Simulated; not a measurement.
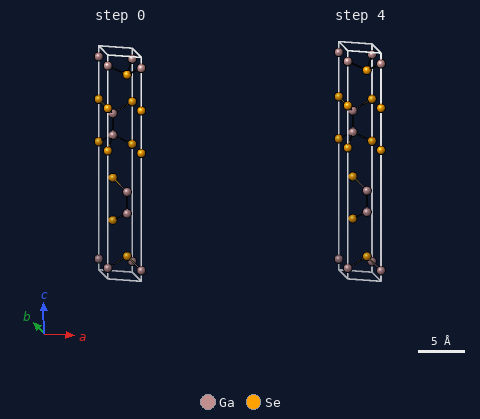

The structure of crystalline GaSe (set up in R3m) before (left) and after (right) a relaxation, at one scale.

The picture is a ball-and-stick view of the conventional cell (3 times the calculation's cell), seen slightly off an axis. Lengths and directions refer to the drawn axes.

Case: volume × 1.06, shape and atoms relaxed.

Level of theory: DFT PBEsol, scalar-relativistic, plane waves, PAW. Settings: plane-wave cutoff 420 eV; k-point mesh 12 × 12 × 12; occupations gaussian; smearing width 0.02 eV; no spin polarisation; cell relaxed at fixed volume; force threshold 0.01 eV/Å; at most 30 steps.

> Describe what moved and what it gained.

The largest moves relative to the cell, 0.069 Å, are those of Se atoms. Largest moves by element: Se 0.069 Å, Ga 0.035 Å. The drawn cell changes at constant volume: a = b 3.788 → 3.752 Å (−0.9 %), c 25.419 → 25.904 Å (+1.9 %). Some distances before and after: Ga–Se 2.486 → 2.463 Å, Ga–Ga 2.458 → 2.435 Å. The space group stays R3m (No. 160). The energy falls by 13.6 meV per cell of the calculation in 3 accepted moves (4 points after the start). The largest force component goes from 0.22 to 0.0031 eV/Å. The pressure goes from −1.73 to −0.30 GPa. At 1 point the geometry stayed and the basis and grid were re-selected for the new cell (energy shift of less than 0.05 meV per cell of the calculation at most each time).

Limits of the set-up: without a dispersion correction the spacing of layers or molecules that only dispersion holds together is unreliable.

The PBEsol fixed-volume relaxation behind this (4 atoms in its input) took 2.5 min of wall time on one thread of Intel Xeon 6975P-C (Granite Rapids), with a peak memory of 0.8 GiB. The command was `dft run input.yaml --threads 1 --pin off --max-ram 2560MiB --backend cpu --events-out ev --progress --plain --runs-dir out`. The host was shared, so the time is rough. The program was a development build.
